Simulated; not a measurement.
**Two runs on GeSe2**

System: GeSe2 (6 atoms in the cell).
Method of run 1: DFT r2SCAN+rVV10, scalar-relativistic, plane waves, PAW, no spin polarisation.

The structure derives from a Materials Project entry. Text and figures count atoms from 1; the logs count them from 0 in places.

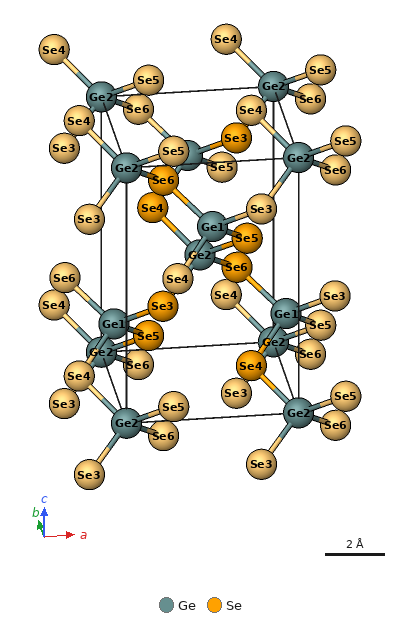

The starting structure (ball-and-stick view of the cell 2 times as large as that of the calculation, set on its symmetry axes, seen at an oblique angle; neighbours outside the cell are drawn fainter; atoms are numbered from 1 in the order of the input). Near neighbours in the crystal (not all of them lie inside the picture): Ge has 4 Se at 2.37 Å; Se has 2 Ge at 2.37 Å.

**Input file, run 1**
```yaml
crystal:
  lattice:
    - [-2.9683150457, 2.9683150457, 4.7856540259]
    - [2.9683150457, -2.9683150457, 4.7856540259]
    - [2.9683150457, 2.9683150457, -4.7856540259]
  atoms:
    - { symbol: Ge, position: [0.75, 0.25, 0.5] }
    - { symbol: Ge, position: [0.0, 0.0, 0.0] }
    - { symbol: Se, position: [0.63704322, 0.625, 0.51204322] }
    - { symbol: Se, position: [0.375, 0.88704322, 0.01204322] }
    - { symbol: Se, position: [0.875, 0.36295678, 0.98795678] }
    - { symbol: Se, position: [0.11295678, 0.125, 0.48795678] }
basis:
  ecutwfc: 500
kpoints:
  mp_grid: { grid: [6, 6, 6] }
hamiltonian:
  xc: r2scan
  dispersion: rvv10
scf:
  occupations: { method: gaussian, width: 0.02 }
output:
  forces: true
  stress: true
  eigenvalues: true
relax:
  adjacent_minimum: "off"
  f_tol: 0.01
  max_steps: 60
  cell: { stress_tol: 0.05 }
```

Launched with:
```bash
dft run input.yaml --threads 1 --pin off --max-ram 2560MiB --backend cpu --events-out ev --progress --plain --runs-dir out
```

Hardware: 1 thread of Intel Xeon @ 2.50GHz (Skylake/Cascade Lake), 64 GiB of memory available, shared host.

**Output, shortened to warnings, some set-up lines, iterations and results (run 1)**
```
Basis set: ecut = 500 eV, 4289 PW (Γ), exchange–correlation on 216×216×216 points (64 copies of the dense FFT grid, shifted against one another)
Symmetry: 8 space group operations
k-points: 30 of 216 (time reversal used)
Initial density: superposition of atomic densities (neutral atoms: chi_scale 0, normalization atom), corrected by the library's trained network
[...]
SCF iter   1: F=—  HF=-30512.410839 eV  |F-HF|=—  |Δ(HF+E_count)|=         —  Δρ=4.16e-3  dr2=2.20e-2  dr2_τ=1.60e-2  ethr=1.77e-3  ⟨swp⟩=6.2  Hψ=6263  notcnv=0  defer=1
SCF iter   2: F=—  HF=-30512.435000 eV  |F-HF|=—  |Δ(HF+E_count)|=   2.42e-2  Δρ=1.88e-3  dr2=6.77e-3  dr2_τ=1.52e-4  ethr=2.40e-5  ⟨swp⟩=2.3  Hψ=3549  notcnv=0  defer=93
SCF iter   3: F=—  HF=-30512.435713 eV  |F-HF|=—  |Δ(HF+E_count)|=   7.13e-4  Δρ=7.77e-4  dr2=8.67e-4  dr2_τ=1.69e-5  ethr=7.36e-6  ⟨swp⟩=2.0  Hψ=2104  notcnv=0  defer=93
SCF iter   4: F=—  HF=-30512.435854 eV  |F-HF|=—  |Δ(HF+E_count)|=   1.42e-4  Δρ=1.50e-4  dr2=4.06e-5  dr2_τ=7.68e-7  ethr=9.42e-7  ⟨swp⟩=2.0  Hψ=2367  notcnv=0  defer=93
SCF iter   5: F=—  HF=-30512.435850 eV  |F-HF|=—  |Δ(HF+E_count)|=   4.18e-6  Δρ=4.26e-5  dr2=3.82e-6  dr2_τ=1.24e-7  ethr=4.41e-8  ⟨swp⟩=2.0  Hψ=2967  notcnv=0  defer=93
[... 49 lines ...]
SCF iter   3: F=—  HF=-30512.453597 eV  |F-HF|=—  |Δ(HF+E_count)|=   2.54e-5  Δρ=1.04e-5  dr2=1.09e-8  dr2_τ=7.95e-8  ethr=1.79e-10  ⟨swp⟩=2.0  Hψ=2160  notcnv=0
SCF iter   4: F=—  HF=-30512.453598 eV  |F-HF|=—  |Δ(HF+E_count)|=   1.08e-6  Δρ=1.24e-6  dr2=6.28e-10  dr2_τ=5.87e-10  ethr=1.19e-11  ⟨swp⟩=2.0  Hψ=2460  notcnv=0
SCF iter   5: F=-30512.453598 eV  HF=-30512.453598 eV  |F-HF|=4.40e-10  |Δ(HF+E_count)|=   5.52e-9  Δρ=2.89e-7  dr2=4.38e-11  dr2_τ=3.91e-11  ethr=1.00e-12  ⟨swp⟩=3.0  …
SCF 7 converged in 5 iterations: F = -30512.453598 eV  dr2 = 4.38e-11
relax step   7: F+E_penalty+E_count = -30512.45359773 eV  Δ(F+E_penalty+E_count) = +6.915e-4 eV  max|allowed force component| = 3.539e-4 eV/Å  Δτ_max = 0.0000 Å  P = -0.003 …
basis re-selected at this cell: Δ(F+E_penalty+E_count) = +6.915e-4 eV, ΔP = -0.003 GPa vs the last step (what re-selecting the basis moved, of the pressure what is left beyond the Pulay correction that the steps carried, after the strain that the cell walked since its last selection, with what the …
SCF converged after 5 iterations
Free energy (F): -30512.453598 eV
Harris-Foulkes:  -30512.453598 eV  (|F-HF|=4.40e-10)
Internal energy: -30512.453598 eV  (E = F + TS)
E sigma→0 (E₀):  -30512.453598 eV
Fermi energy:    6.696125 eV
--- Per-component energies (eV) ---
  E_band       = -2072.302140
  E_kinetic    = 693.111997
  E_local      = -16014.654100  (includes V_loc(G=0)·N_el)
  E_nonlocal   = -1537.711043
  E_hartree    = 7570.395998
  E_xc         = -521.481847
  E_vxc        = -553.720937  (∫ρ·V_xc dr)
  E_paw        = -11771.244676  (= ΣΔE_a)
  E_vpaw       = 171.301160  (= ΣTr[D̂ρ^β])
  E_aug_tail   = -0.000738  (compensation charges beyond the density's cutoff)
  E_vtau       = 28.579165  (kinetic-family band-sum trace: ∫τ·v_τ [+ j·A + Jᵃ·Aᵃ] dr)
  E_ewald      = -8921.638576
  E_core_change = -9.230613  (= ΣΔE_core)
  E_smearing   = -0.000000  (= −TS)
  E_closure    = 0.000000  (closes the sum)
  Σ components = -30512.453598   (vs F -30512.453598, Δ=0.00e0)
--- Forces (eV/Å), atoms counted from 1 ---
  atom   1  Ge     0.00000000     0.00000000     0.00000000
  atom   2  Ge     0.00000000     0.00000000     0.00000000
  atom   3  Se     0.00000000     0.00035390     0.00000000
  atom   4  Se     0.00035390    -0.00000000     0.00000000
  atom   5  Se    -0.00035390    -0.00000000     0.00000000
  atom   6  Se     0.00000000    -0.00035390     0.00000000
  max |Σ_I F_I| component: 5.39e-17 eV/Å
--- Stress (GPa, compression-positive) ---
       -0.005102       0.000000       0.000000
        0.000000      -0.005102      -0.000000
        0.000000      -0.000000      -0.000047
  P = ⅓ Tr σ = -0.0034 GPa (-0.034 kbar)
--- Relaxed structure (6 steps of the walk, 6 accepted, 1 SCFs on fresh bases) ---
  F+E_penalty+E_count = -30512.45359773 eV   max|allowed force component| = 3.539e-4 eV/Å   (the final SCF, on the basis selected at the relaxed cell)
  cell:  # Å, volume = 161.7925 Å³
    - [-2.898317885720669, 2.898317885720669, 4.815112916520014]
    - [2.898317885720669, -2.898317885720669, 4.815112916520014]
[...]
```

Run 2 used a changed input.

**The two runs side by side**

```csv
quantity,run 1,run 2
outcome,converged,converged
free energy per atom (eV),−5085.4089,−5086.6984
gap on the mesh (eV),1.80,2.00
pressure (GPa),0.00,0.00
volume per atom (Å³),26.97,28.18
largest force (eV/Å),0.000,0.003
SCF iterations,45,18
irreducible k-points,30,30
wall time (shared host),8 min,2.3 min
```

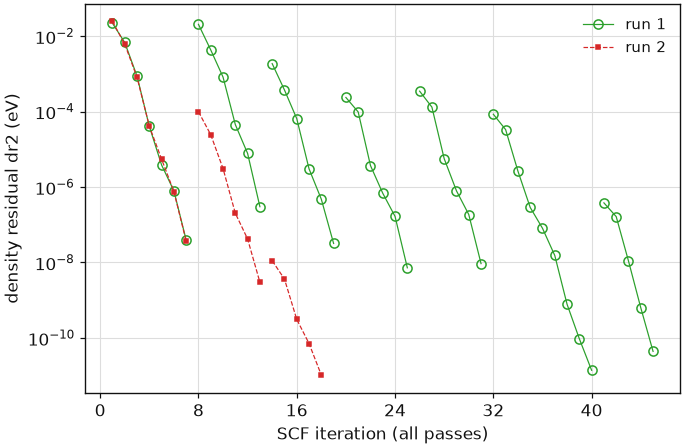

Convergence of the two runs: density residual dr2 against the SCF iteration. A break in a curve parts two SCF passes. Run 1 takes 45 iterations in all, and run 2 takes 18.

What was changed in the input?

The change (lines with − go, lines with + come):
```diff
-  dispersion: rvv10
```

The total energies belong to different models, so their difference says nothing on which is more stable or more accurate. The gap on the mesh goes from 1.80 to 2.00 eV. The volume per atom goes from 26.97 to 28.18 Å³. The SCF takes 18 iterations over all geometry steps against 45. On the same kind of shared host run 2 took about 0.29 times as long.

**Output, shortened to warnings, some set-up lines, iterations and results (run 2)**
```
Basis set: ecut = 500 eV, 4289 PW (Γ), exchange–correlation on 192×192×192 points (64 copies of the dense FFT grid, shifted against one another)
Symmetry: 8 space group operations
k-points: 30 of 216 (time reversal used)
Initial density: superposition of atomic densities (neutral atoms: chi_scale 0, normalization atom), corrected by the library's trained network
[...]
SCF iter   1: F=—  HF=-30520.174811 eV  |F-HF|=—  |Δ(HF+E_count)|=         —  Δρ=4.36e-3  dr2=2.44e-2  dr2_τ=1.69e-2  ethr=1.77e-3  ⟨swp⟩=6.2  Hψ=6262  notcnv=0  defer=1
SCF iter   2: F=—  HF=-30520.190067 eV  |F-HF|=—  |Δ(HF+E_count)|=   1.53e-2  Δρ=1.87e-3  dr2=6.11e-3  dr2_τ=1.10e-4  ethr=2.65e-5  ⟨swp⟩=2.5  Hψ=3563  notcnv=0  defer=93
SCF iter   3: F=—  HF=-30520.190020 eV  |F-HF|=—  |Δ(HF+E_count)|=   4.74e-5  Δρ=8.26e-4  dr2=8.09e-4  dr2_τ=1.10e-5  ethr=6.64e-6  ⟨swp⟩=2.0  Hψ=2104  notcnv=0  defer=93
SCF iter   4: F=—  HF=-30520.190144 eV  |F-HF|=—  |Δ(HF+E_count)|=   1.24e-4  Δρ=1.70e-4  dr2=4.09e-5  dr2_τ=9.45e-7  ethr=8.80e-7  ⟨swp⟩=2.0  Hψ=2367  notcnv=0  defer=93
SCF iter   5: F=—  HF=-30520.190146 eV  |F-HF|=—  |Δ(HF+E_count)|=   2.79e-6  Δρ=5.42e-5  dr2=5.46e-6  dr2_τ=1.49e-7  ethr=4.45e-8  ⟨swp⟩=2.0  Hψ=2967  notcnv=0  defer=93
[... 14 lines ...]
SCF iter   3: F=—  HF=-30520.190280 eV  |F-HF|=—  |Δ(HF+E_count)|=   1.75e-7  Δρ=3.69e-7  dr2=3.09e-10  dr2_τ=1.39e-11  ethr=3.93e-12  ⟨swp⟩=2.0  Hψ=2203  notcnv=0
SCF iter   4: F=—  HF=-30520.190280 eV  |F-HF|=—  |Δ(HF+E_count)|=  4.00e-11  Δρ=2.08e-7  dr2=7.08e-11  dr2_τ=1.01e-11  ethr=1.00e-12  ⟨swp⟩=4.6  Hψ=5649  notcnv=0
SCF iter   5: F=-30520.190280 eV  HF=-30520.190280 eV  |F-HF|=2.18e-11  |Δ(HF+E_count)|=  4.00e-11  Δρ=1.15e-7  dr2=1.03e-11  dr2_τ=4.81e-12  ethr=1.00e-12  ⟨swp⟩=4.0  …
SCF 3 converged in 5 iterations: F = -30520.190280 eV  dr2 = 1.03e-11
relax step   3: F+E_penalty+E_count = -30520.19027975 eV  Δ(F+E_penalty+E_count) = -4.228e-5 eV  max|allowed force component| = 2.677e-3 eV/Å  Δτ_max = 0.0000 Å  P = -0.005 …
basis re-selected at this cell: Δ(F+E_penalty+E_count) = -4.228e-5 eV, ΔP = +0.000 GPa vs the last step (what re-selecting the basis moved, of the pressure what is left beyond the Pulay correction that the steps carried, after the strain that the cell walked since its last selection, with what the …
SCF converged after 5 iterations
Free energy (F): -30520.190280 eV
Harris-Foulkes:  -30520.190280 eV  (|F-HF|=2.18e-11)
Internal energy: -30520.190280 eV  (E = F + TS)
E sigma→0 (E₀):  -30520.190280 eV
Fermi energy:    6.171236 eV
--- Per-component energies (eV) ---
  E_band       = -2119.043383
  E_kinetic    = 692.801247
  E_local      = -16454.051673  (includes V_loc(G=0)·N_el)
  E_nonlocal   = -1537.929861
  E_hartree    = 7767.835476
  E_xc         = -528.916345
  E_vxc        = -555.922022  (∫ρ·V_xc dr)
  E_paw        = -11771.074136  (= ΣΔE_a)
  E_vpaw       = 171.663231  (= ΣTr[D̂ρ^β])
  E_aug_tail   = -0.000786  (compensation charges beyond the density's cutoff)
  E_vtau       = 28.725583  (kinetic-family band-sum trace: ∫τ·v_τ [+ j·A + Jᵃ·Aᵃ] dr)
  E_ewald      = -8679.623589
  E_core_change = -9.230613  (= ΣΔE_core)
  E_smearing   = -0.000000  (= −TS)
  E_closure    = 0.000000  (closes the sum)
  Σ components = -30520.190280   (vs F -30520.190280, Δ=0.00e0)
--- Forces (eV/Å), atoms counted from 1 ---
  atom   1  Ge     0.00000000    -0.00000000     0.00000000
  atom   2  Ge     0.00000000     0.00000000    -0.00000000
  atom   3  Se    -0.00000000    -0.00267710    -0.00000000
  atom   4  Se    -0.00267710    -0.00000000     0.00000000
  atom   5  Se     0.00267710     0.00000000     0.00000000
  atom   6  Se     0.00000000     0.00267710     0.00000000
  max |Σ_I F_I| component: 3.64e-17 eV/Å
--- Stress (GPa, compression-positive) ---
        0.015855       0.000000       0.000000
        0.000000       0.015855       0.000000
        0.000000       0.000000      -0.045737
  P = ⅓ Tr σ = -0.0047 GPa (-0.047 kbar)
--- Relaxed structure (2 steps of the walk, 2 accepted, 1 SCFs on fresh bases) ---
  F+E_penalty+E_count = -30520.19027975 eV   max|allowed force component| = 2.677e-3 eV/Å   (the final SCF, on the basis selected at the relaxed cell)
  cell:  # Å, volume = 169.0796 Å³
    - [-2.9719145051641864, 2.9719145051641864, 4.785843888466626]
[...]
```
